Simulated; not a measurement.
# LuSb: what the electrons do

Space group Fm-3m. No gap opens at this level; semilocal functionals can close small gaps. The cell comes from a database of computed structures, not from a measurement.

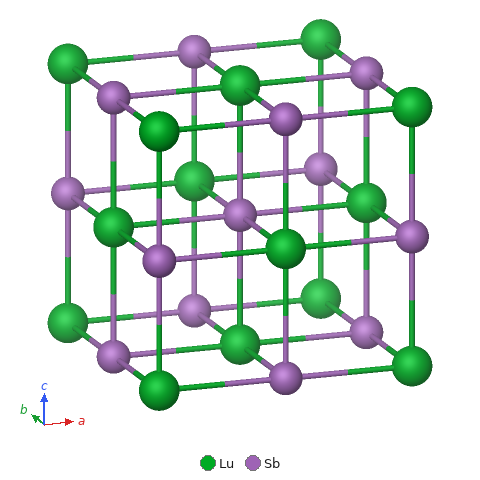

The conventional cell.

Input file:

```
crystal:
  lattice:
    - [0.0, 3.0393308489, 3.0393308489]
    - [3.0393308489, 0.0, 3.0393308489]
    - [3.0393308489, 3.0393308489, 0.0]
  atoms:
    - { symbol: Lu, position: [0.0, 0.0, 0.0] }
    - { symbol: Sb, position: [0.5, 0.5, 0.5] }
basis:
  ecutwfc: 420
  fft_grid_basis: typed
kpoints:
  mp_grid: { grid: [10, 10, 10] }
hamiltonian:
  xc: pbe
  pseudopotentials: { kind: paw }
scf:
  occupations: { method: gaussian, width: 0.05 }
output:
  forces: true
  stress: true
  eigenvalues: true
  bader: true
  write_density: true
  volumetric_format: npy
  elf: true
```

Command:

```sh
dft run input.yaml --threads 1 --pin off --max-ram 2560MiB --backend cpu --events-out ev --progress --plain --runs-dir out
```

The picture shows the conventional cell (a = 6.08 Å, b = 6.08 Å, c = 6.08 Å, α = 90.00°, β = 90.00°, γ = 90.00°).

Theory: DFT PBE, scalar-relativistic, plane waves, PAW.

Core electrons are frozen (PAW), so the maps are meaningful between the atoms, not at the nuclei.

## 1. Bonding charge

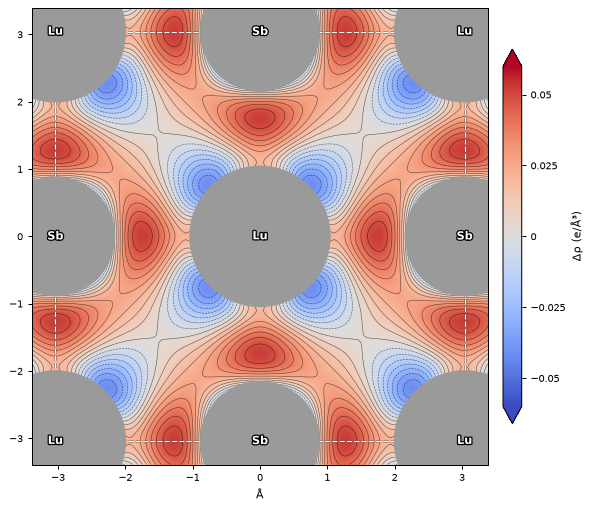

Deformation density (self-consistent density less superposed neutral spherical atoms): a map on the (010) plane of the conventional cell, with grey discs over the atomic cores. Cores are masked to 1.0 Å (Lu) and 0.9 Å (Sb).

Question: Read the map: where is density gained and where lost?

Answer: Lu–Sb (3.04 Å): Δρ is +0.04 e/Å³ at the midpoint.
Over the whole cell, outside the masked cores, the largest gain, 0.05 e/Å³, lies 1.3 Å from an antimony nucleus and 1.8 Å from a lutetium one, and the largest loss, 0.05 e/Å³, lies 1.2 Å from a lutetium nucleus.
The rearranged charge, half the integral of |Δρ|, is about 0.24 e an atom.
Bader charges: Lu +1.58 and Sb −1.58 e.

## 2. States by energy

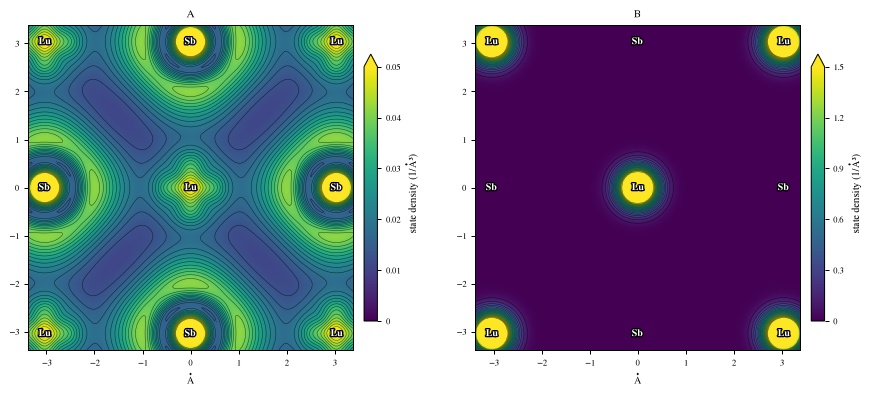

LuSb: densities of the states in two energy windows, on the (001) plane of the conventional cell.

Question: The windows, about the Fermi level, are −5.47 to −5.35 eV and −1.2 to 0.0 eV. Which panel shows which?

Answer: Panel A: −1.2 to 0.0 eV, the filled states just under the Fermi level, mainly Sb 5p (60 %) and Lu 5d (40 %).
Panel B: −5.47 to −5.35 eV, a separate group of bands, mainly Lu 4f (over 95 %).
The characters are Löwdin shares on a minimal set of atomic orbitals.

## 3. Moving an atom

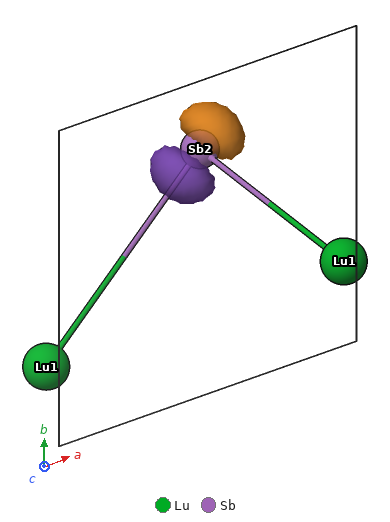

LuSb: one atom of the 2-atom cell (and its periodic copies) was moved a little. Density after less density before, orange at +1.5 and purple at −1.5 e/Å³, seen along the c axis; cell a = 4.30 Å, b = 4.30 Å, c = 4.30 Å, α = 60.00°, β = 60.00°, γ = 60.00°. The lobes lie largely inside the PAW sphere, where the density is a smoothed one.

Question: Find the displaced atom and its direction.

Answer: Sb2 moved towards the orange lobe, up and to the right in the picture. In the run the shift was 0.10 Å along [1 1 −1] in the axes of the cell drawn.

Question: How much does the computed force on the atom change?

Answer: The force on it changes by 0.52 eV/Å along the move, against it: a stiffness of about 5.2 eV/Å² for this sublattice shift.

## 4. Change of volume

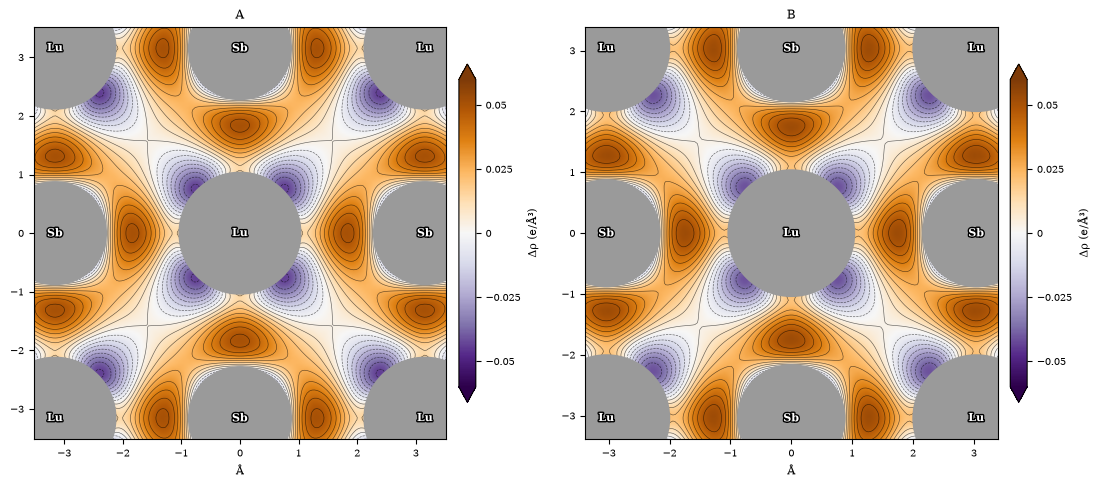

LuSb: deformation density on the (100) plane of the conventional cell at two volumes, with the same fractional coordinates and one colour scale. Grey discs cover the cores.

Question: Which panel is the larger cell, by how much, and what changes?

Answer: A is the larger cell: A has 112 % of the volume of B. From B to A, Lu–Sb goes from 3.04 to 3.16 Å, and Δρ at its midpoint from +0.044 to +0.042 e/Å³. The pressure is 0.3 GPa in B and −5.3 GPa in A. Bader charges in B: Lu +1.58 and Sb −1.58 e; in A: Lu +1.63 and Sb −1.63 e. The rearranged charge is 0.24 e an atom in B and 0.26 e in A.

## 5. Putting it together

Charge passes from Lu (Pauling electronegativity 1.27) to Sb (2.05), the direction that the scale predicts. The two pressures give a mean stiffness −ΔP/Δln V of about 49 GPa over this range, with the atoms held at their fractional positions.

Run times: 20 s (base cell), 7.3 s (state densities), 43 s (moved atom) and 22 s (scaled cell), on 1 thread of Arm Neoverse N1 (shared host).
